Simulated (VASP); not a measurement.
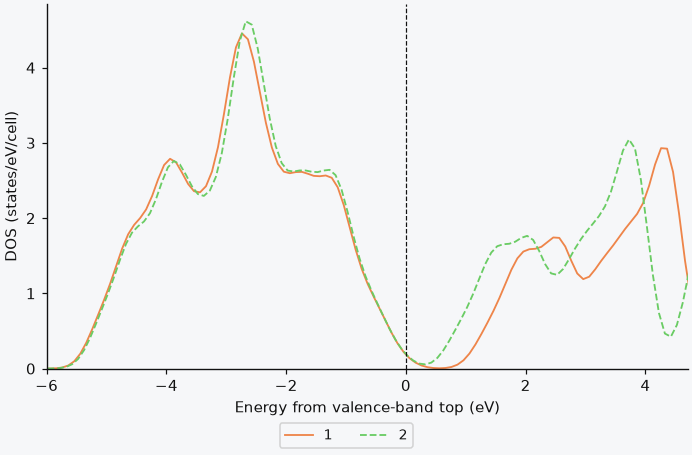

Total densities of states of CdI2-type HfS$_{2}$, space group P-3m1 (No. 164), 3 atoms in the cell (a = 3.599 Å, c = 5.765 Å (hexagonal axes)), by two methods on the same cell. The DOS curves are built from the levels of the k mesh with Gaussians 0.55 eV wide, which also blur the band edges; ripples of that width can come from the mesh. Each is counted from its own valence-band top.

> Which curve is which? The methods: LDA, r2SCAN.

1 is r2SCAN; 2 is LDA. r2SCAN gives a gap of 1.19 eV and LDA gives a gap of 0.71 eV.

Settings. r2SCAN: VASP PAW PBE potentials, release 64 (Hf_pv, S), no spin polarisation, no spin-orbit coupling, 9×9×5 k mesh, 520 eV cutoff, Gaussian smearing of 0.03 eV (VASP 6.6.1). LDA: VASP PAW LDA potentials, release 64 (Hf_pv, S), no spin polarisation, no spin-orbit coupling, 9×9×5 k mesh, 520 eV cutoff, Gaussian smearing of 0.03 eV (VASP 6.6.1).

Gaps are the smallest over all k points computed. Spin-orbit coupling is left out, which matters for Hf. LDA, GGA and most meta-GGA functionals understate gaps. The cell was derived from a database entry in an earlier step, so it needn't be the measured one. r2SCAN: the PAW data sets were made with another functional.

Wall-clock times with 3 atoms in the input: LDA band structure, 2.1 min; r2SCAN band structure, 8.9 min. They ran on 2 MPI ranks of AMD EPYC 7R13 (Zen 3). Launch command: `mpirun -np 2 vasp_std > vasp.out`. Each time covers all that its run computed. The hosts were shared with other jobs.
